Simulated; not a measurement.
# Two runs on SnP

System: SnP (I4mm, 2 atoms in the cell).
Method of the first run: DFT PBE, scalar-relativistic, plane waves, PAW, no spin polarisation.

The structure derives from an entry of the Crystallography Open Database. Text and figures count atoms from 1; the logs count them from 0 in places.

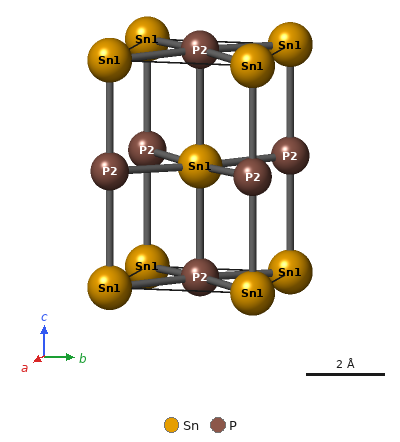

**Figure 1.** The input geometry (ball-and-stick view of the cell 2 times as large as that of the calculation, set on its symmetry axes, seen slightly off an axis; atoms are numbered from 1 in the order of the input).

## The input, the first run
```yaml
crystal:
  lattice:
    - [-1.9155, 1.9155, 2.9815]
    - [1.9155, -1.9155, 2.9815]
    - [1.9155, 1.9155, -2.9815]
  atoms:
    - { symbol: Sn, position: [0.0, 0.0, 0.0] }
    - { symbol: P, position: [0.5118504109, 0.5118504109, 0.0] }
basis:
  ecutwfc: 420
kpoints:
  mp_grid: { grid: [18, 18, 18] }
hamiltonian:
  xc: pbe
scf:
  occupations: { method: gaussian, width: 0.15 }
output:
  forces: true
  stress: true
  eigenvalues: true
```

Hardware: 1 thread of an x86-64 CPU, shared host.

## Output, shortened to warnings, some set-up lines, iterations and results (the first run)
```
Basis set: ecut = 420 eV, 869 PW (Γ), exchange–correlation on 54×54×54 points (8 copies of the dense FFT grid, shifted against one another)
Symmetry: 8 space group operations
k-points: 480 of 5832 (time reversal used)
Initial density: superposition of atomic densities (neutral atoms: chi_scale 0, normalization atom), corrected by the library's trained network
[...]
SCF iter   1: F=—  HF=-6779.848099 eV  |F-HF|=—  |Δ(HF+E_count)|=         —  Δρ=1.49e-3  dr2=8.08e-4  ethr=1.77e-3  ⟨swp⟩=5.7  Hψ=40044  notcnv=0
SCF iter   2: F=—  HF=-6779.847445 eV  |F-HF|=—  |Δ(HF+E_count)|=   6.54e-4  Δρ=8.17e-4  dr2=2.93e-4  ethr=4.25e-6  ⟨swp⟩=2.6  Hψ=15566  notcnv=0
SCF iter   3: F=—  HF=-6779.847419 eV  |F-HF|=—  |Δ(HF+E_count)|=   2.56e-5  Δρ=3.71e-4  dr2=7.40e-5  ethr=1.54e-6  ⟨swp⟩=2.0  Hψ=11208  notcnv=0
SCF iter   4: F=—  HF=-6779.847423 eV  |F-HF|=—  |Δ(HF+E_count)|=   4.16e-6  Δρ=1.33e-4  dr2=5.45e-6  ethr=3.89e-7  ⟨swp⟩=2.0  Hψ=8805  notcnv=0
SCF iter   5: F=—  HF=-6779.847422 eV  |F-HF|=—  |Δ(HF+E_count)|=   8.72e-7  Δρ=2.25e-5  dr2=2.53e-7  ethr=2.87e-8  ⟨swp⟩=2.0  Hψ=11086  notcnv=0
SCF iter   6: F=-6779.847422 eV  HF=-6779.847422 eV  |F-HF|=3.83e-8  |Δ(HF+E_count)|=   1.47e-7  Δρ=1.12e-5  dr2=3.61e-8  ethr=5.26e-10  ⟨swp⟩=8.0  Hψ=35948  notcnv=0
SCF 1 converged in 6 iterations: F = -6779.847422 eV  dr2 = 3.61e-8
SCF converged after 6 iterations
Free energy (F): -6779.847422 eV
Harris-Foulkes:  -6779.847422 eV  (|F-HF|=3.83e-8)
Internal energy: -6779.839036 eV  (E = F + TS)
E sigma→0 (E₀):  -6779.843229 eV
Entropy (-TS):   -0.008386 eV (-4.193 meV/atom)
Fermi energy:    10.005867 eV
--- Per-component energies (eV) ---
  E_band       = -73.994703
  E_kinetic    = 256.156894
  E_local      = -969.570173  (includes V_loc(G=0)·N_el)
  E_nonlocal   = 1.845364
  E_hartree    = 578.897657
  E_xc         = -443.781534
  E_vxc        = -156.547451  (∫ρ·V_xc dr)
  E_paw        = -4706.288684  (= ΣΔE_a)
  E_vpaw       = -363.682666  (= ΣTr[D̂ρ^β])
  E_aug_tail   = 0.000003  (compensation charges beyond the density's cutoff)
  E_ewald      = -1497.098563
  E_smearing   = -0.008386  (= −TS)
  E_closure    = -0.000000  (closes the sum)
  Σ components = -6779.847422   (vs F -6779.847422, Δ=0.00e0)
--- Forces (eV/Å), atoms counted from 1 ---
  atom   1  Sn     0.00000000    -0.00000000    -0.18667115
  atom   2  P     -0.00000000    -0.00000000     0.18669164
  max |Σ_I F_I| component: 2.05e-5 eV/Å
--- Stress (GPa, compression-positive) ---
        4.316100       0.000000      -0.000000
        0.000000       4.316100       0.000000
       -0.000000      -0.000000      -4.676543
  P = ⅓ Tr σ = 1.3186 GPa (13.186 kbar)
```

The second run used a changed input.

## The two runs side by side

```csv
quantity,the first run,the second run
outcome,converged,converged
free energy per atom (eV),−3389.9237,−3389.9002
"energy per atom, smearing taken to zero (eV)",−3389.9216,−3389.8989
gap on the mesh (eV),0.00,0.00
pressure (GPa),1.32,5.36
largest force (eV/Å),0.187,1.550
SCF iterations,6,6
irreducible k-points,480,480
plane waves at Γ,869,869
wall time (shared host),17 s,17 s
```

Which change of the input explains these differences?

The change (lines with − go, lines with + come):
```diff
-    - { symbol: P, position: [0.5118504109, 0.5118504109, 0.0] }
+    - { symbol: P, position: [0.4070373973, 0.4070373973, 0.0] }
```

With the same functional and potentials, the second run lies 23.5 meV per atom higher. The pressure goes from 1.32 to 5.36 GPa. The largest force goes from 0.187 to 1.550 eV/Å. The number of SCF iterations is the same.

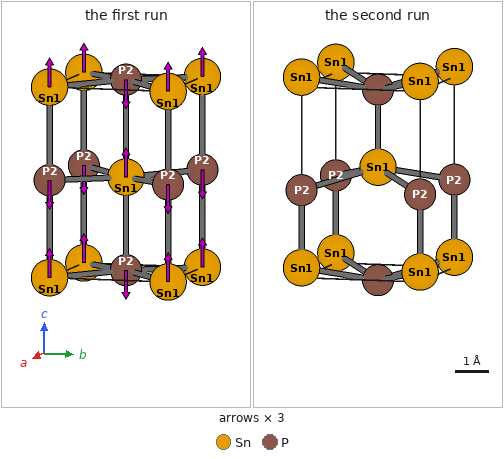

**Figure 2.** The two input geometries at one scale (ball-and-stick view of the cell 2 times as large as that of the calculation, set on its symmetry axes, seen slightly off an axis). The pink arrows on the first give the shifts of the atoms relative to the cell, magnified 3 times. The largest moves, 0.31 Å, are those of Sn1 and P2. Largest moves by element: Sn 0.31 Å, P 0.31 Å. The cell stays as it was. Among the contacts that change: Sn1–P2 2.911 → 3.536 Å.

## Output, shortened to warnings, some set-up lines, iterations and results (the second run)
```
Basis set: ecut = 420 eV, 869 PW (Γ), exchange–correlation on 54×54×54 points (8 copies of the dense FFT grid, shifted against one another)
Symmetry: 8 space group operations
k-points: 480 of 5832 (time reversal used)
Initial density: superposition of atomic densities (neutral atoms: chi_scale 0, normalization atom), corrected by the library's trained network
[...]
SCF iter   1: F=—  HF=-6779.801020 eV  |F-HF|=—  |Δ(HF+E_count)|=         —  Δρ=1.77e-3  dr2=1.07e-3  ethr=1.77e-3  ⟨swp⟩=5.7  Hψ=41125  notcnv=0
SCF iter   2: F=—  HF=-6779.800462 eV  |F-HF|=—  |Δ(HF+E_count)|=   5.58e-4  Δρ=9.56e-4  dr2=3.21e-4  ethr=5.64e-6  ⟨swp⟩=2.6  Hψ=15506  notcnv=0
SCF iter   3: F=—  HF=-6779.800461 eV  |F-HF|=—  |Δ(HF+E_count)|=   9.94e-7  Δρ=4.22e-4  dr2=6.38e-5  ethr=1.69e-6  ⟨swp⟩=2.9  Hψ=11744  notcnv=0
SCF iter   4: F=—  HF=-6779.800479 eV  |F-HF|=—  |Δ(HF+E_count)|=   1.86e-5  Δρ=1.33e-4  dr2=5.76e-6  ethr=3.36e-7  ⟨swp⟩=2.4  Hψ=8686  notcnv=0
SCF iter   5: F=—  HF=-6779.800478 eV  |F-HF|=—  |Δ(HF+E_count)|=   1.62e-6  Δρ=2.47e-5  dr2=2.70e-7  ethr=3.03e-8  ⟨swp⟩=2.0  Hψ=11310  notcnv=0
SCF iter   6: F=-6779.800478 eV  HF=-6779.800478 eV  |F-HF|=2.12e-10  |Δ(HF+E_count)|=   3.40e-8  Δρ=4.48e-6  dr2=1.08e-8  ethr=5.26e-10  ⟨swp⟩=8.0  Hψ=36635  notcnv=0
SCF 1 converged in 6 iterations: F = -6779.800478 eV  dr2 = 1.08e-8
SCF converged after 6 iterations
Free energy (F): -6779.800478 eV
Harris-Foulkes:  -6779.800478 eV  (|F-HF|=2.12e-10)
Internal energy: -6779.795018 eV  (E = F + TS)
E sigma→0 (E₀):  -6779.797748 eV
Entropy (-TS):   -0.005460 eV (-2.730 meV/atom)
Fermi energy:    10.195099 eV
--- Per-component energies (eV) ---
  E_band       = -74.179620
  E_kinetic    = 257.759292
  E_local      = -987.663435  (includes V_loc(G=0)·N_el)
  E_nonlocal   = 2.188192
  E_hartree    = 587.649389
  E_xc         = -444.168660
  E_vxc        = -157.108793  (∫ρ·V_xc dr)
  E_paw        = -4706.909366  (= ΣΔE_a)
  E_vpaw       = -364.653043  (= ΣTr[D̂ρ^β])
  E_aug_tail   = 0.000002  (compensation charges beyond the density's cutoff)
  E_ewald      = -1488.650433
  E_smearing   = -0.005460  (= −TS)
  E_closure    = -0.000000  (closes the sum)
  Σ components = -6779.800478   (vs F -6779.800478, Δ=0.00e0)
--- Forces (eV/Å), atoms counted from 1 ---
  atom   1  Sn    -0.00000000     0.00000000    -1.54973106
  atom   2  P      0.00000000     0.00000000     1.54973626
  max |Σ_I F_I| component: 5.19e-6 eV/Å
--- Stress (GPa, compression-positive) ---
        1.272104       0.000000      -0.000000
        0.000000       1.272104      -0.000000
       -0.000000       0.000000      13.525261
  P = ⅓ Tr σ = 5.3565 GPa (53.565 kbar)
```
